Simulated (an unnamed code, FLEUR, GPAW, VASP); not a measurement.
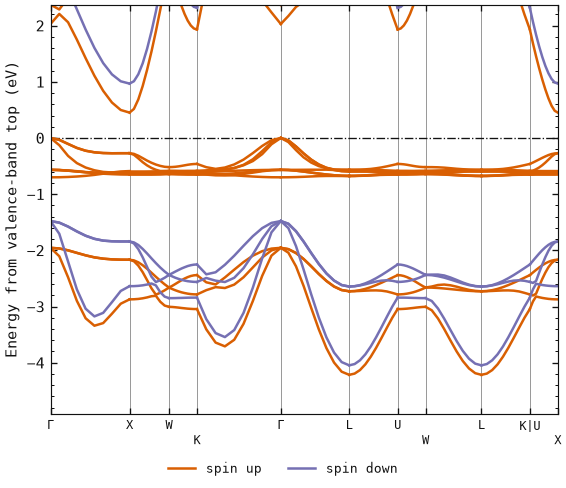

Band structure. Energies are counted from the top of the valence band.

**Which system does the plot belong to?**
A. rocksalt EuS, space group Fm-3m (No. 225), 2 atoms in the primitive cell (cubic a = 5.969 Å); PBE+U
B. MoSe2, space group P6_3/mmc, 6 atoms in the cell (a = 3.288 Å, c = 12.900 Å (hexagonal axes)); PBEsol
C. MoP, space group P-6m2 (No. 187), 2 atoms in the cell (a = 3.223 Å, c = 3.191 Å (hexagonal axes)); AM05
D. bcc Rb, space group Im-3m, 1 atom in the primitive cell (cubic a = 5.605 Å); PBEsol+SOC

A. The bands leave a gap. The gap along this path is 0.45 eV and indirect, from the valence-band top at Γ to the conduction-band bottom at X; the smallest direct gap within one spin is 0.72 eV, at X. The top filled level has spin up and the bottom empty one spin up. A face-centred cubic lattice: the path Γ–X–W–K–Γ–L–U–W–L–K|U–X runs through the special points of its Brillouin zone.

Level of theory: PBE, Eu f U = 6.0 eV, VASP PAW PBE potentials, release 64 (Eu, S), collinear spin, ferromagnetic start, no spin-orbit coupling, 8×8×8 k mesh, 520 eV cutoff, Gaussian smearing of 0.02 eV; code VASP.

The run ends ferromagnetic, with 7.00 μB a cell. A cell with one magnetic atom can't hold antiferromagnetic order, which such compounds often take. Spin-orbit coupling is left out, which matters for Eu. The cell was derived from a database entry in an earlier step, so it needn't be the measured one.

Time and hardware:

- VASP: 145 s of wall time on 1 core of an AMD EPYC 9R45 (Zen 5), started by `mpirun -np 1 vasp_std > vasp.out`.

The time is that of one run on a shared host, so it is rough. VASP's time is the sum of 2 launches, one after the other.
